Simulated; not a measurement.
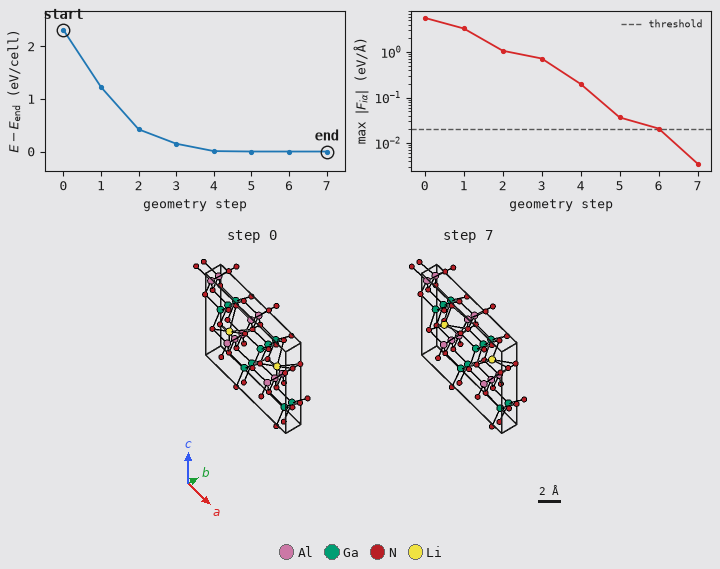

First and last geometry of a relaxation of a defect cell of composition LiAl₄Ga₄N₈, with the history of the run. Style: ball-and-stick. Shown: the larger cell on standard axes (2 times the calculation's cell) (origin shifted), slightly off an axis.

Case: Li interstitial, charge +0, atoms relaxed.

These are results of DFT PBE, scalar-relativistic, plane waves, PAW, not measurements. Set-up: plane-wave cutoff 420 eV; k-point mesh 2 × 2 × 2; occupations gaussian; smearing width 0.02 eV; mesh shifted by (0.5, 0.5, 0.5); collinear spin; atoms relaxed in a fixed cell; force threshold 0.02 eV/Å; at most 60 steps.

Read the history and describe the run.

It converged. The largest move is that of the Li atom, 0.63 Å roughly along [−1 0 3]. Largest moves by element: Li 0.63 Å, Al 0.14 Å, N 0.12 Å, Ga 0.11 Å. The cell doesn't change. Among the contacts that change: Li–N 1.945 → 2.615 Å, Li–N 2.511 → 1.914 Å, Al–Li 1.814 → 2.327 Å, Ga–Li 2.776 → 2.353 Å. Near contacts open, among them: Li–N (1.95 → 2.61 Å). Among the angles between lasting bonds that change: Ga–N–Li 87.4° → 72.7°, Ga–N–Li 161.7° → 176.1°, Ga–N–Li 122.3° → 133.1°. After 7 geometry steps the energy has fallen by 2.312 eV per cell of the calculation. The largest force component goes from 5.6 to 0.0035 eV/Å. The program noted that the starting moments weren't kept.

Limits of the set-up: the k-point mesh may be coarse for a cell with partly filled bands; the periodic images lie only 6.0 Å apart, so the values are limited by the cell's size.

Cost: a run of the PBE relaxation behind this (17 atoms in its input) took 37 s (wall time) on 4 threads of Intel Xeon Platinum 8259CL (Skylake/Cascade Lake), with a peak memory of 0.69 GiB. The command was `dft run input.yaml --threads 4 --pin off --max-ram 8192MiB --backend cpu --events-out ev --progress --plain --runs-dir out`. The host was shared, so the time is rough. The program was a development build.
